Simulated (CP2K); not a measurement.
## A series of single points on CaC2

System: CaC2 (I4/mmm, 3 atoms in the cell).
Method: Kohn-Sham DFT of a periodic cell, PBEsol, GTH-PBE with UZH-TZVP basis, no spin polarisation (CP2K 2026.2).

The 6 runs differ only in the geometry, by an even scaling of the cell at fixed fractional positions. The structure derives from a Materials Project entry.

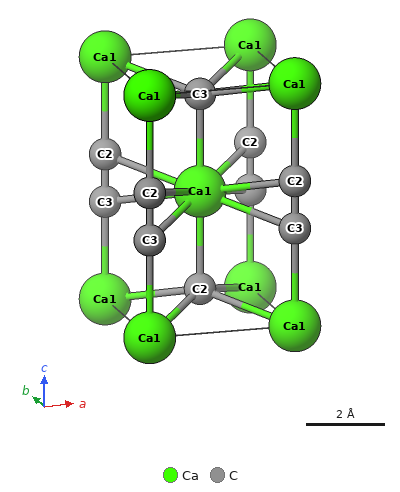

Figure 1. The structure of run 4 (ball-and-stick view of the cell 2 times as large as that of the calculation, set on its symmetry axes, seen slightly off an axis; atoms are numbered from 1 in the order of the input). An atom can appear more than once, as a periodic image.

**Input of run 4**
```
&GLOBAL
  PROJECT cac2_eos
  RUN_TYPE ENERGY_FORCE
  PRINT_LEVEL LOW
&END GLOBAL
&FORCE_EVAL
  METHOD QS
  STRESS_TENSOR ANALYTICAL
  &DFT
    BASIS_SET_FILE_NAME BASIS_MOLOPT_UZH
    POTENTIAL_FILE_NAME POTENTIAL_UZH
    WFN_RESTART_FILE_NAME previous-RESTART.kp
    &MGRID
      CUTOFF 450
      REL_CUTOFF 60
      NGRIDS 5
    &END MGRID
    &QS
      METHOD GPW
      EPS_DEFAULT 1.0E-10
    &END QS
    &KPOINTS
      SCHEME MONKHORST-PACK 10 10 10
      GAMMA_CENTERED T
      SYMMETRY T
      SYMMETRY_BACKEND SPGLIB
    &END KPOINTS
    &SCF
      SCF_GUESS RESTART
      EPS_SCF 1.0E-6
      MAX_SCF 100
      ADDED_MOS 12
      CHOLESKY OFF
      EPS_EIGVAL 1.0E-7
      &DIAGONALIZATION ON
        ALGORITHM STANDARD
      &END DIAGONALIZATION
      &MIXING ON
        METHOD BROYDEN_MIXING
        ALPHA 0.4
        BETA 1.5
        NBUFFER 8
      &END MIXING
      &SMEAR ON
        METHOD FERMI_DIRAC
        ELECTRONIC_TEMPERATURE [K] 580.226
      &END SMEAR
    &END SCF
    &XC
      &XC_FUNCTIONAL
        &GGA_X_PBE_SOL
        &END GGA_X_PBE_SOL
        &GGA_C_PBE_SOL
        &END GGA_C_PBE_SOL
      &END XC_FUNCTIONAL
    &END XC
    &PRINT
      &KPOINTS ON
      &END KPOINTS
      &MULLIKEN ON
      &END MULLIKEN
      &MO ON
        ENERGIES T
        OCCUPATION_NUMBERS T
        &EACH
          QS_SCF 0
        &END EACH
        ADD_LAST NUMERIC
      &END MO
    &END PRINT
  &END DFT
  &SUBSYS
    &CELL
      ABC 4.2393683927 4.2393683927 4.2393683927
      ALPHA_BETA_GAMMA 125.3171103508 125.3171103502 81.0134475240
      PERIODIC XYZ
    &END CELL
    &COORD
      SCALED
      Ca  0.0000000000 0.0000000000 0.0000000000
      C   0.4021072800 0.4021072800 0.0000000000
      C   0.5978927200 0.5978927200 0.0000000000
    &END COORD
    &KIND Ca
      BASIS_SET TZVP-MOLOPT-PBE-GTH-q10
      POTENTIAL GTH-PBE-q10
    &END KIND
    &KIND C
      BASIS_SET TZVP-MOLOPT-PBE-GTH-q4
      POTENTIAL GTH-PBE-q4
    &END KIND
    &PRINT
      &ATOMIC_COORDINATES ON
      &END ATOMIC_COORDINATES
      &CELL ON
      &END CELL
      &SYMMETRY ON
      &END SYMMETRY
    &END PRINT
  &END SUBSYS
  &PRINT
    &FORCES ON
    &END FORCES
    &STRESS_TENSOR ON
    &END STRESS_TENSOR
  &END PRINT
&END FORCE_EVAL
```

Command:
```bash
OMP_NUM_THREADS=1 cp2k.psmp -i cac2_eos.inp -o cac2_eos.out
```

Run 2 has the same physical settings and fractional positions; its lattice vectors (Å) are:
```
   4.154558    0.000000    0.000000
   0.648953    4.103561    0.000000
  -2.401756   -2.051781    2.698540
```

**Results, with one run withheld**

| run | volume per atom (Å³) | free energy per atom, from the lowest run given (meV) | pressure (GPa) | gap on the mesh (eV) |
| --- | --- | --- | --- | --- |
| 1 | 15.016 | 15.54 | 6.25 | 1.08 |
| 2 | 15.335 | ? | ? | ? |
| 3 | 15.655 | 0.00 | 1.69 | 1.17 |
| 4 | 16.294 | 0.97 | −2.06 | 1.25 |
| 5 | 16.613 | 6.72 | −3.68 | 1.28 |
| 6 | 16.933 | 15.56 | −5.16 | 1.32 |

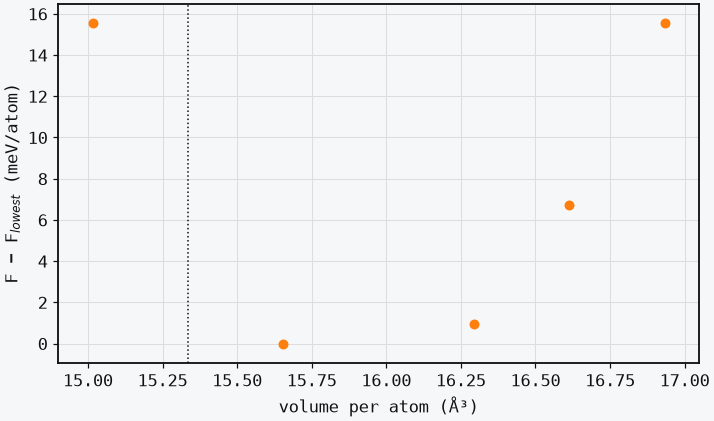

Figure 2. Free energy per atom of the runs given; the dotted line marks run 2.

Estimate the energy of run 2 from the others.

A cubic polynomial in V^(−2/3) (the Birch–Murnaghan form), fitted to the 5 runs given, misses them by at most 0.01 meV per atom. With x = V^(−2/3) − 0.15699 Å⁻², it reads F = −1.0192 − 828.25 x + 4.252e+05 x² − 2.377e+05 x³ (meV per atom). At run 2 it gives 5.51 meV per atom, and the run itself gives 5.50. The slope of the fit gives a pressure −dF/dV of 3.86 GPa there, and the run prints 3.86 GPa. The fit has its minimum at 15.928 Å³ per atom, where V d²F/dV² gives 94.7 GPa. Cell shape and fractional positions are held, so this is the stiffness under even scaling; the relaxed bulk modulus wasn't computed. The gap on the mesh goes, without turning, from 1.08 eV in run 1 to 1.32 eV in run 6; run 2 has 1.12 eV. These are gaps of this functional on this mesh, which can miss the band edges; they aren't the measured gap.

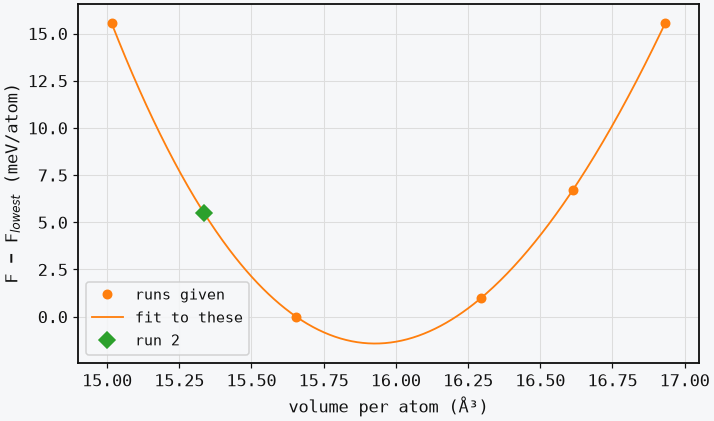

Figure 3. The fit and the withheld run.

**Some lines of the output (run 2)**
```
[...]
 CELL| Volume [angstrom^3]:                                            46.006021
 CELL_REF| Volume [angstrom^3]:                                        46.006021
                        Smear method:                                FERMI_DIRAC
  Step     Update method      Time    Convergence         Total energy    Change
  Fermi energy:                                                 0.17410446830107
  Total energy:                                               -48.00671884347945
  Total energy (extrapolated to T->0):                        -48.00671884040905
 MO| E(Fermi):            0.174104 a.u.          4.737624 eV
```

Time and hardware: 6 timed runs behind this (PBEsol single point; inputs of 3 atoms) took 33 to 36 s of wall time each (median 34 s), on one thread of Arm Neoverse V2. The hosts were shared with other jobs, which can slow a run.
